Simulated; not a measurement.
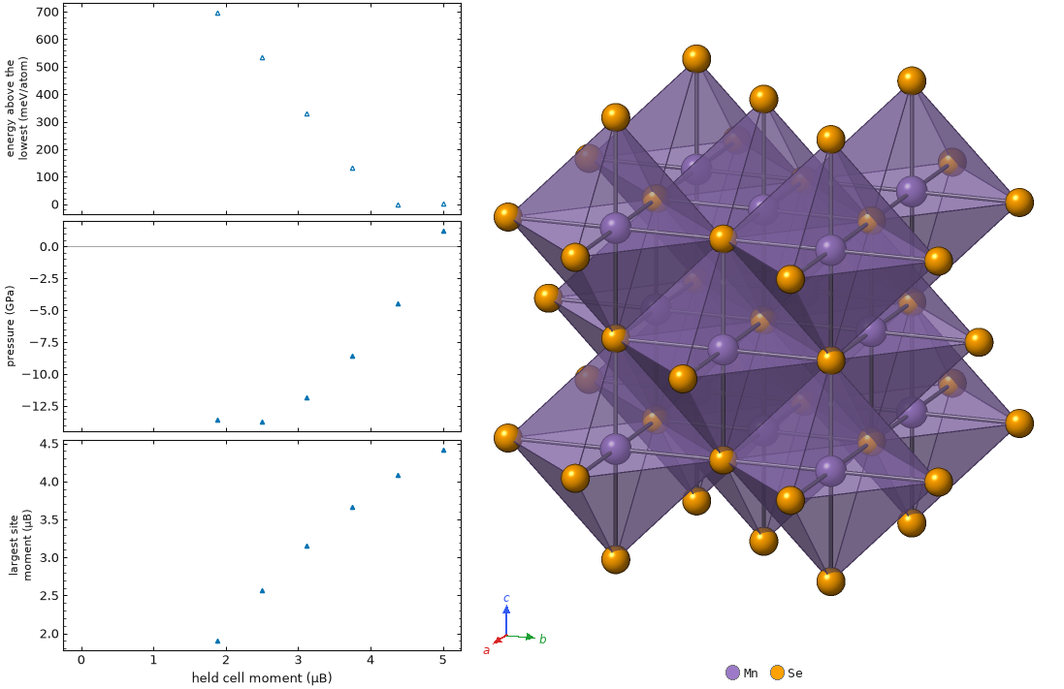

The figure shows the energy above the lowest, pressure and largest site moment against held cell moment for MnSe, space group Fm-3m (No. 225). The conventional cell is drawn beside the plot.

The given structure:
```
CELL_PARAMETERS angstrom
0.00000 2.72400 2.72400
2.72400 0.00000 2.72400
2.72400 2.72400 0.00000
ATOMIC_POSITIONS crystal
Mn 0.00000 0.00000 0.00000
Se 0.50000 0.50000 0.50000
```

How it was computed, with an electronic-structure code: fixed-spin-moment curve at fixed atoms: the total collinear moment of the cell is held, energies count from the lowest point of the curve, pressure is positive in compression; plane-wave DFT of a periodic cell. Level: PBE, collinear spin.

| setting | value |
| --- | --- |
| cell charge | 0 e |
| exact exchange fraction | 0 |
| potentials | PAW default |
| wave cutoff | 420 eV |
| k mesh | 14x14x14 |
| occupation rule | Gaussian |
| occupation width | 0.1 eV |

The points at held cell moment 0.00 μB, 0.62 μB and 1.25 μB are left out of the plot. What values does the calculation give there?

| held cell moment (μB) | energy above the lowest (meV/atom) | pressure (GPa) | largest site moment (μB) |
| --- | --- | --- | --- |
| 0.00 | 1116 | −18.2 | 0.000 |
| 0.62 | 948 | −13.5 | 0.651 |
| 1.25 | 806 | −13.0 | 1.262 |

Note: one run started without moments.

Run times: 9 timed runs behind this (PBE single point; inputs of 2 atoms) took 4.6 to 12 s of wall time each (median 9.2 s), on one thread of Intel Xeon at 2.8 GHz (Skylake/Cascade Lake). Launch command: `dft run input.yaml --threads 1 --pin off --max-ram 2560MiB --backend cpu --events-out ev --progress --plain --runs-dir out`. The hosts were shared, and the program was a development build.
